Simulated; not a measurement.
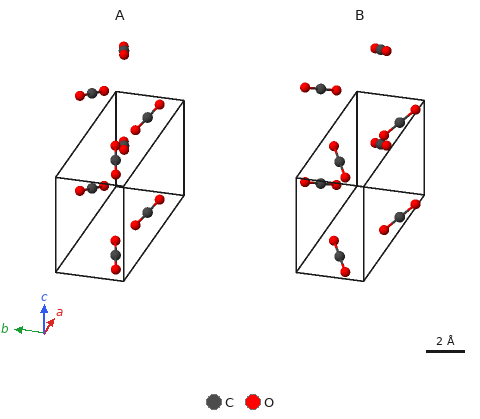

Two geometries of a crystal of CO2 (set up in Pna2_1) (coarse preliminary run), drawn at one scale. One is the start of a relaxation, the other its converged end. A ball-and-stick model of the cell of the calculation, repeated 1 × 1 × 2 with one cell outlined, seen from a free direction.

These are results of DFT PBEsol, scalar-relativistic, plane waves, PAW, not measurements. Settings: plane-wave cutoff 420 eV; k-point mesh 2 × 6 × 4; occupations gaussian; smearing width 0.1 eV; no spin polarisation; cell and atoms relaxed; force threshold 0.05 eV/Å; at most 80 steps.

Which of the two is the end point?

Structure B is the relaxed one. The energy falls by 15.2 meV per atom in 11 accepted moves (13 points after the start). Largest force component: 0.78 eV/Å at the start, 0.04 eV/Å at the end. The pressure goes from −1.64 to 0.05 GPa. The line search rejected the trial step at point 6 of the run, counted from 0. At 1 point the geometry stayed and the basis and grid were re-selected for the new cell (energy shift of 0.5 meV per atom at most each time). The largest moves relative to the cell, 1.19 Å, are those of O atoms. Largest moves by element: O 1.19 Å, C 0.87 Å. The volume changes by −0.7 %, with a 10.995 → 11.067 Å (+0.7 %), b 3.767 → 3.733 Å (−0.9 %), c 5.583 → 5.557 Å (−0.5 %). Near-neighbour distances that change, for instance: C–O 1.179 → 1.167 Å. The space group stays Pna2_1 (No. 33). The run took of the order of 6 core-minutes on a shared host.
